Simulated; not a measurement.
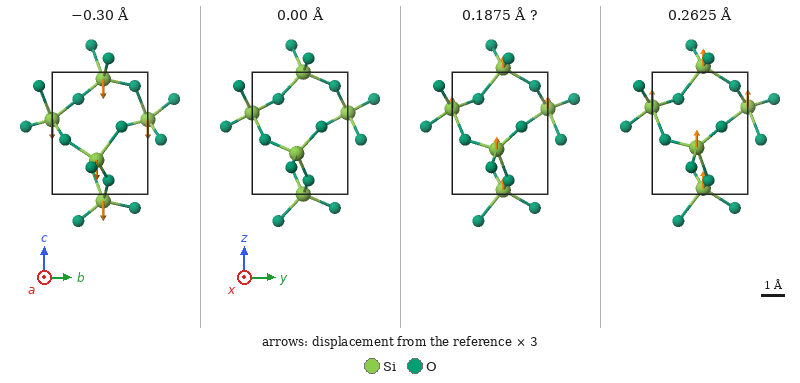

A crystal of SiO2 (P3_221): the whole Si sublattice is shifted rigidly, along Cartesian [0 0 1], all else fixed. The picture is a ball-and-stick view of the cell of the calculation, seen along the a axis. Orange arrows: displacements from the reference.

Method: DFT PBE+D3(BJ), scalar-relativistic, plane waves, PAW. (plane-wave cutoff 420 eV; k-point mesh 6 × 6 × 4; occupations gaussian; smearing width 0.05 eV; no spin polarisation). Energies (free energies at the smearing named) are counted from the relaxed crystal.

```tsv
displacement (Å)	ΔE (eV/cell)
−0.3000	4.54
−0.1500	1.12
0.0000	0.00
0.0375	0.07
0.0750	0.28
0.1125	0.63
0.1875	?
0.2250	2.53
0.2625	3.46
```

Question: Fill in the missing row.

Answer: A straight line between the two neighbours gives 1.90 eV/cell. A cubic through the four nearest rows (0.0750, 0.1125, 0.2250, 0.2625) gives, with Lagrange weights, (−0.2000)(0.28) + (0.5000)(0.63) + (1.0000)(2.53) + (−0.3000)(3.46) = 1.75 eV/cell. The calculation gives 1.75 eV/cell, so the cubic is right to the digits shown and the straight line 0.15 eV/cell too high, as the curve bends upwards here.

The whole profile:

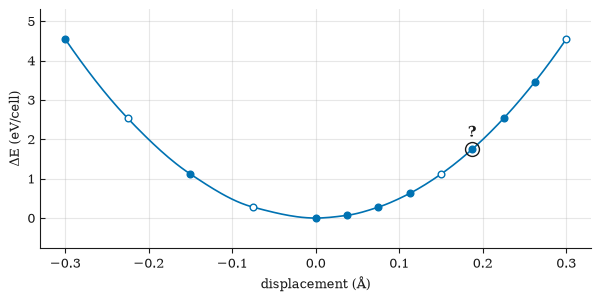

Time and hardware: 9 of the runs behind this (PBE+D3(BJ) single point; inputs of 9 atoms) took 2.5 to 4.1 s of wall time each (median 3 s), on 2 threads of Intel Xeon 6975P-C (Granite Rapids) or Intel Xeon Platinum 8488C (Sapphire Rapids). The hosts were shared with other jobs. The program was a development build.
